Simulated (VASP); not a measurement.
InGaP₂: geometry relaxation (part 2 of 3)

Continued. System: InGaP₂ (R3m, 4 atoms in the cell). Method: Kohn-Sham DFT of a periodic cell, LDA, VASP PAW LDA potentials, recommended, no spin polarisation (VASP 6.6.1); cutoff 600 eV, 8×8×8 k-mesh, Gaussian smearing of 0.02 eV. The structure derives from a Materials Project entry.

Geometry of the input (Å; fractional positions):
```
2.0274  1.1705  6.6343
-2.0274  1.1705  6.6343
0.0000  -2.3410  6.6343
In 0.4998  0.4998  0.4998
Ga 0.9998  0.9998  0.9998
P  0.3700  0.3700  0.3700
P  0.8804  0.8804  0.8804
```

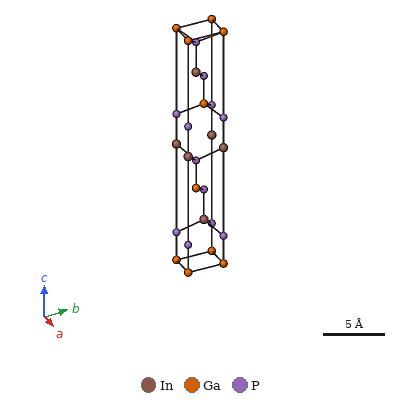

The starting structure (ball-and-stick view of the cell 3 times as large as that of the calculation, set on its symmetry axes, seen slightly off an axis). An atom can appear more than once, as a periodic image.

**Parts of OUTCAR, continued**
```
   k-points           NKPTS =     65   k-points in BZ     NKDIM =     65   number of bands    NBANDS=     22
   number of dos      NEDOS =    301   number of ions     NIONS =      4
   total plane-waves  NPLWV = 175616
   dimension x,y,z NGX =    56 NGY =   56 NGZ =   56
   dimension x,y,z NGXF=   112 NGYF=  112 NGZF=  112
   ions per type =               1   1   2
   NGX,Y,Z   is equivalent  to a cutoff of  13.23, 13.23, 13.23 a.u.
   NGXF,Y,Z  is equivalent  to a cutoff of  26.47, 26.47, 26.47 a.u.
 SYSTEM =  unknown system
   PREC   = accura    normal or accurate (medium, high low for compatibility)
   ISTART =      0    job   : 0-new  1-cont  2-samecut
   ICHARG =      2    charge: 1-file 2-atom 10-const
   ISPIN  =      1    spin polarized calculation?
   LNONCOLLINEAR =      F non collinear calculations
   LSORBIT =      F    spin-orbit coupling
   LASPH  =      T    aspherical Exc in radial PAW
   ENCUT  =  600.0 eV  44.10 Ry    6.64 a.u.  14.05 14.05 14.05*2*pi/ulx,y,z
   NELM   =    100;   NELMIN=  2; NELMDL= -5     # of ELM steps
   EDIFF  = 0.1E-06   stopping-criterion for ELM
   LREAL  =      F    real-space projection
   EDIFFG = -.2E-01   stopping-criterion for IOM
   NSW    =     60    number of steps for IOM
   IBRION =      2    ionic relax: 0-MD 1-quasi-New 2-CG
   NFREE  =      1    steps in history (QN), initial steepest desc. (CG)
   ISIF   =      3    stress and relaxation
   ISYM   =      2    0-nonsym 1-usesym 2-fastsym
   POTIM  = 0.5000    time-step for ionic-motion
   TEBEG  =    0.0;   TEEND  =   0.0 temperature during run
   PSTRESS=    0.0 pullay stress
   NELECT =      36.0000    total number of electrons
   NUPDOWN=      -1.0000    fix difference up-down
   EMIN   =  10.00;   EMAX   =-10.00  energy-range for DOS
   EFERMI =   0.00;   METHOD = LEGACY
   ISMEAR =     0;   SIGMA  =   0.02  broadening in eV -4-tet -1-fermi 0-gaus
   EFERMI_NEDOS =   21; number of points for ismear=-14 and -15
   IALGO  =     38    algorithm
   IMIX   =      4    mixing-type and parameters
     AMIX     =   0.40;   BMIX     =  1.00
     AMIX_MAG =   1.60;   BMIX_MAG =  1.00
  volume/ion in A,a.u.               =      23.62       159.36
  Fermi-wavevector in a.u.,A,eV,Ry     =   1.186927  2.242966 19.167819  1.408795
  Thomas-Fermi vector in A             =   2.323089
   LORBIT       =      0    0 simple, 1 ext, 2 COOP (PROOUT), +10 PAW based schemes
   GGA     = CA    functional components
   LHFCALC =     F    Hartree Fock is set to
   AEXX    =    0.0000 exact exchange contribution
   IVDW    =     0    specifies the selected vdW correction
   LEPSILON=     F    determine dielectric tensor
   LRPA    =     F    only Hartree local field effects (RPA)
 conjugate gradient relaxation of ions
 non-spin polarized calculation
 Gauss-broadening in eV      SIGMA  =   0.02
  energy-cutoff  :      600.00
  volume of cell :       94.46
 maximum number of plane-waves:      3173
   NGX = 29   NGY = 29   NGZ = 29

--------------------------------------- Ionic step        1  -------------------------------------------

 number of electron      36.0000005 magnetization

 Free energy of the ion-electron system (eV)
  ---------------------------------------------------
  ext. energy  EPLUGINS =         0.00000000
  ---------------------------------------------------
  free energy    TOTEN  =       -19.89413872 eV

  energy without entropy =      -19.89413872  energy(sigma->0) =      -19.89413872

------------------------ aborting loop because EDIFF is reached ----------------------------------------

  FORCE on cell =-STRESS in cart. coord.  units (eV):
  Direction    XX          YY          ZZ          XY          YZ          ZX
  --------------------------------------------------------------------------------------
  -------------------------------------------------------------------------------------
  Total       -2.5528734     -2.5528734     -2.5865656      0.0000000      0.0000000      0.0000000
  in kB      -43.2996665    -43.2996665    -43.8711237      0.0000000      0.0000000      0.0000000
  external PRESSURE =     -43.4901522 kB  Pullay stress =       0.0000000 kB

 VOLUME and BASIS-vectors are now :
 -----------------------------------------------------------------------------
  energy-cutoff  :      600.00
  volume of cell :       94.46
      direct lattice vectors                 reciprocal lattice vectors
     2.027371765  1.170503634  6.634342773     0.246624723  0.142388850  0.050243610
    -2.027371765  1.170503634  6.634342773    -0.246624723  0.142388850  0.050243610
     0.000000000 -2.341007269  6.634342773     0.000000000 -0.284777700  0.050243610

 POSITION                                       TOTAL-FORCE (eV/Angst)
 -----------------------------------------------------------------------------------
      0.00000     -0.00000      9.94660         0.000000      0.000000     -0.005532
      0.00000     -0.00000     19.89867         0.000000      0.000000     -0.042295
      0.00000     -0.00000      7.36496         0.000000     -0.000000      0.072092
      0.00000     -0.00000     17.52312         0.000000      0.000000     -0.024264
 -----------------------------------------------------------------------------------
    total drift:                               -0.000000     -0.000000      0.000274

  FREE ENERGIE OF THE ION-ELECTRON SYSTEM (eV)
  ---------------------------------------------------
  free  energy   TOTEN  =       -19.8941387167 eV

  energy  without entropy=      -19.8941387167  energy(sigma->0) =      -19.89413872

--------------------------------------- Ionic step        2  -------------------------------------------

 number of electron      35.9999998 magnetization

 E-fermi :   5.6205     XC(G=0): -10.1087     alpha+bet :-11.5848

 val. band max:        5.4953166190   @ k =   0.0000   0.0000   0.0000
 cond. band min:       6.3780684244   @ k =   0.0000   0.0000   0.0000
 fundamental gap:      0.8827518054
 Fermi energy:         5.6204522074

 k-point     1 :       0.0000    0.0000    0.0000
  band No.  band energies     occupation
      1      -9.5298      2.00000
      2      -9.4514      2.00000
      3      -9.4514      2.00000
      4      -9.3751      2.00000
      5      -9.3751      2.00000
      6      -8.9650      2.00000
      7      -8.8782      2.00000
      8      -8.8782      2.00000
      9      -8.6893      2.00000
     10      -8.6893      2.00000
     11      -7.0135      2.00000
     12      -4.8836      2.00000
     13      -1.1994      2.00000
     14       4.1624      2.00000
     15       4.1624      2.00000
     16       5.3036      2.00000
     17       5.4953      2.00000
     18       5.4953      2.00000
     19       6.3781      0.00000
     20       7.2603      0.00000
     21       9.1756      0.00000
     22       9.1756      0.00000

 k-point     2 :       0.1250    0.0000    0.0000
  band No.  band energies     occupation
      1      -9.5277      2.00000
      2      -9.4580      2.00000
      3      -9.4463      2.00000
      4      -9.3775      2.00000
      5      -9.3743      2.00000
      6      -8.9709      2.00000
      7      -8.8829      2.00000
      8      -8.8645      2.00000
      9      -8.6980      2.00000
     10      -8.6877      2.00000
     11      -6.8230      2.00000
     12      -4.7599      2.00000
     13      -1.0744      2.00000
     14       3.0290      2.00000
     15       3.9500      2.00000
     16       4.1553      2.00000
     17       5.0688      2.00000
     18       5.1119      2.00000
     19       7.3855      0.00000
     20       8.0712      0.00000
     21       8.9505      0.00000
     22       9.6646      0.00000

 k-point     3 :       0.2500    0.0000    0.0000
  band No.  band energies     occupation
      1      -9.5252      2.00000
      2      -9.4717      2.00000
      3      -9.4349      2.00000
      4      -9.3829      2.00000
      5      -9.3717      2.00000
      6      -9.0092      2.00000
      7      -8.8664      2.00000
      8      -8.8348      2.00000
      9      -8.7164      2.00000
     10      -8.6799      2.00000
     11      -6.2822      2.00000
     12      -4.4417      2.00000
     13      -0.8432      2.00000
     14       1.6025      2.00000
     15       2.3357      2.00000
     16       3.5319      2.00000
     17       4.2777      2.00000
     18       4.4059      2.00000
     19       7.7064      0.00000
     20       8.5221      0.00000
     21       8.9565      0.00000
     22      10.5404      0.00000

 k-point     4 :       0.3750    0.0000    0.0000
  band No.  band energies     occupation
      1      -9.5280      2.00000
      2      -9.4803      2.00000
      3      -9.4250      2.00000
      4      -9.3881      2.00000
      5      -9.3675      2.00000
      6      -9.0544      2.00000
      7      -8.8408      2.00000
      8      -8.8120      2.00000
      9      -8.7308      2.00000
     10      -8.6642      2.00000
     11      -5.4797      2.00000
     12      -4.1993      2.00000
     13      -0.9435      2.00000
     14       0.6122      2.00000
     15       1.4095      2.00000
     16       3.2053      2.00000
     17       3.2201      2.00000
     18       3.8454      2.00000
     19       7.4315      0.00000
     20       8.3306      0.00000
     21       9.5023      0.00000
     22      10.7332      0.00000

 k-point     5 :       0.5000    0.0000    0.0000
  band No.  band energies     occupation
      1      -9.5310      2.00000
      2      -9.4822      2.00000
      3      -9.4215      2.00000
      4      -9.3901      2.00000
      5      -9.3651      2.00000
      6      -9.0726      2.00000
      7      -8.8310      2.00000
      8      -8.8051      2.00000
      9      -8.7350      2.00000
     10      -8.6551      2.00000
     11      -4.7429      2.00000
     12      -4.4695      2.00000
     13      -0.8741      2.00000
     14      -0.3012      2.00000
     15       2.0751      2.00000
     16       2.2197      2.00000
     17       3.0918      2.00000
     18       3.6346      2.00000
     19       7.3195      0.00000
     20       8.2192      0.00000
     21       9.9826      0.00000
     22      10.1117      0.00000

 [... the levels of 18 k-points are left out ...]

 k-point    24 :       0.3750    0.1250    0.1250
  band No.  band energies     occupation
      1      -9.5250      2.00000
      2      -9.4716      2.00000
      3      -9.4345      2.00000
      4      -9.3832      2.00000
      5      -9.3715      2.00000
      6      -9.0123      2.00000
      7      -8.8630      2.00000
      8      -8.8355      2.00000
      9      -8.7166      2.00000
     10      -8.6800      2.00000
     11      -6.1734      2.00000
     12      -4.7111      2.00000
     13      -0.4660      2.00000
     14       1.6392      2.00000
     15       2.3122      2.00000
     16       3.6417      2.00000
     17       3.9424      2.00000
     18       4.2525      2.00000
     19       7.6588      0.00000
     20       8.3589      0.00000
     21       8.9972      0.00000
     22      10.6384      0.00000

 [... further k-points ...]

------------------------ aborting loop because EDIFF is reached ----------------------------------------

  FORCE on cell =-STRESS in cart. coord.  units (eV):
  Direction    XX          YY          ZZ          XY          YZ          ZX
  --------------------------------------------------------------------------------------
  -------------------------------------------------------------------------------------
  Total        1.3515382      1.3515382      1.5515963      0.0000000     -0.0000000      0.0000000
  in kB       25.1890152     25.1890152     28.9175564      0.0000000     -0.0000000      0.0000000
  external PRESSURE =      26.4318623 kB  Pullay stress =       0.0000000 kB

 VOLUME and BASIS-vectors are now :
 -----------------------------------------------------------------------------
  energy-cutoff  :      600.00
  volume of cell :       85.97
      direct lattice vectors                 reciprocal lattice vectors
     1.964950311  1.134464591  6.427379825     0.254459361  0.146912180  0.051861465
    -1.964950311  1.134464591  6.427379825    -0.254459361  0.146912180  0.051861465
    -0.000000000 -2.268929182  6.427379825     0.000000000 -0.293824361  0.051861465

 POSITION                                       TOTAL-FORCE (eV/Angst)
 -----------------------------------------------------------------------------------
     -0.00000     -0.00000      9.63605         0.000000      0.000000     -0.148638
     -0.00000     -0.00000     19.27594        -0.000000     -0.000000      0.137583
     -0.00000     -0.00000      7.13857         0.000000      0.000000     -0.061255
     -0.00000     -0.00000     16.97534        -0.000000     -0.000000      0.072310
 -----------------------------------------------------------------------------------
    total drift:                                0.000000      0.000000     -0.000291

  FREE ENERGIE OF THE ION-ELECTRON SYSTEM (eV)
  ---------------------------------------------------
  free  energy   TOTEN  =       -19.9557621000 eV

  energy  without entropy=      -19.9557621000  energy(sigma->0) =      -19.95576210

--------------------------------------- Ionic step        3  -------------------------------------------

 number of electron      35.9999997 magnetization

------------------------ aborting loop because EDIFF is reached ----------------------------------------

  FORCE on cell =-STRESS in cart. coord.  units (eV):
  Direction    XX          YY          ZZ          XY          YZ          ZX
  --------------------------------------------------------------------------------------
  -------------------------------------------------------------------------------------
  Total       -0.0544795     -0.0544795      0.0594051      0.0000000     -0.0000000      0.0000000
  in kB       -0.9842849     -0.9842849      1.0732763      0.0000000     -0.0000000      0.0000000
  external PRESSURE =      -0.2984312 kB  Pullay stress =       0.0000000 kB

 VOLUME and BASIS-vectors are now :
 -----------------------------------------------------------------------------
  energy-cutoff  :      600.00
  volume of cell :       88.68
      direct lattice vectors                 reciprocal lattice vectors
     1.985315824  1.146222625  6.494903189     0.251849098  0.145405145  0.051322294
    -1.985315824  1.146222625  6.494903189    -0.251849098  0.145405145  0.051322294
    -0.000000000 -2.292445251  6.494903189     0.000000000 -0.290810289  0.051322294

 POSITION                                       TOTAL-FORCE (eV/Angst)
 -----------------------------------------------------------------------------------
     -0.00000     -0.00000      9.73737         0.000000      0.000000     -0.098574
     -0.00000     -0.00000     19.47912        -0.000000     -0.000000      0.072190
     -0.00000     -0.00000      7.21242         0.000000      0.000000     -0.011490
     -0.00000     -0.00000     17.15407        -0.000000     -0.000000      0.037874
 -----------------------------------------------------------------------------------
    total drift:                               -0.000000      0.000000     -0.000635

  FREE ENERGIE OF THE ION-ELECTRON SYSTEM (eV)
  ---------------------------------------------------
  free  energy   TOTEN  =       -19.9774613184 eV

  energy  without entropy=      -19.9774613184  energy(sigma->0) =      -19.97746132

--------------------------------------- Ionic step        4  -------------------------------------------

 number of electron      35.9999997 magnetization

------------------------ aborting loop because EDIFF is reached ----------------------------------------
```

Command: `mpirun -np 2 vasp_std > vasp.out`.
